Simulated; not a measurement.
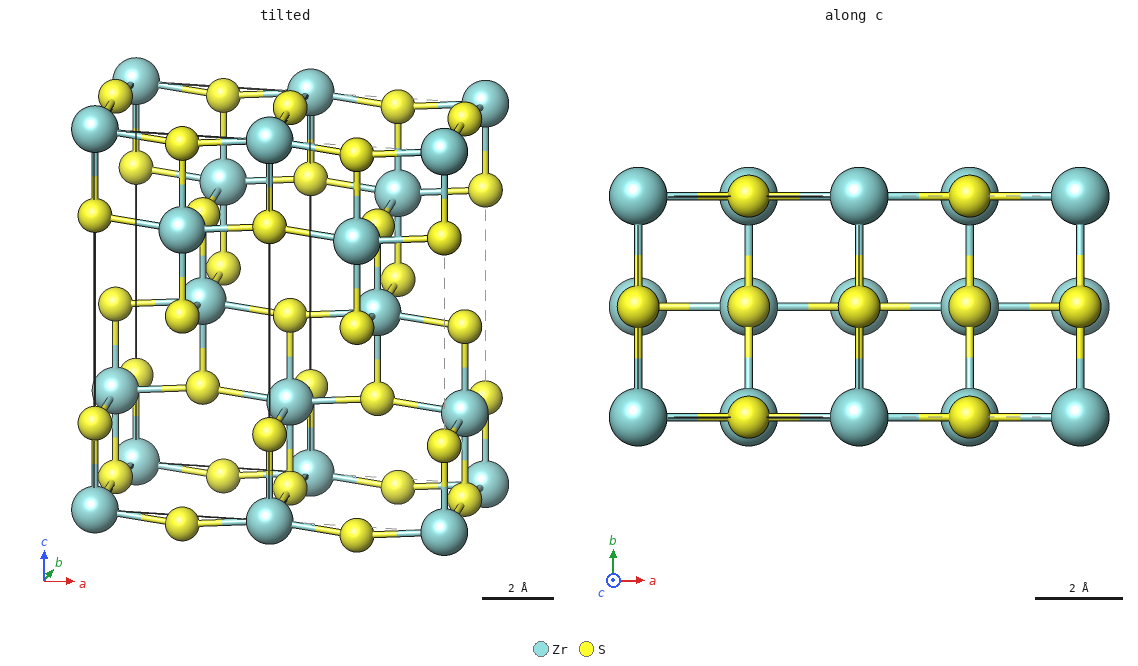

Ball-and-stick drawing of the structure, looking slightly off an axis and along the c axis. One conventional unit cell is drawn solid; the view covers 2×1×1 cells.

ZrS₂, space group I4_1/amd (No. 141), a = 5.08 Å, b = 5.08 Å, c = 11.21 Å, α = 90.00°, β = 90.00°, γ = 90.00°.

Results below were computed with DFT r2SCAN, scalar-relativistic, plane waves, PAW; the settings were cutoff 500 eV, k-points about 0.23 Å⁻¹ apart, Gaussian smearing of 0.02 eV, no spin polarisation.

Does it come out as a metal, or with a gap?

A semiconductor at this level, with a gap of 0.65 eV.

State the hydrostatic pressure.

The computed pressure is 0.0 GPa, close to zero.

The structure comes from a structure listed in the Materials Project, with elements exchanged, so it need not be a known form of the compound. Earlier steps of the study, as a rule a relaxation of our own, may have changed the cell and positions, so they can lie some per cent off the listed ones. It went into a calculation with the program.

The run behind this (6 atoms in its input, 2 SCF iterations) took 83 s (wall time) on one thread of AMD EPYC 7R43 (Zen 3), with a peak memory of 0.93 GiB. Command: `dft run input.yaml --threads 1 --pin off --max-ram 2560MiB --backend cpu --events-out ev --progress --plain --runs-dir out`. The host was shared, and the program was a development build.
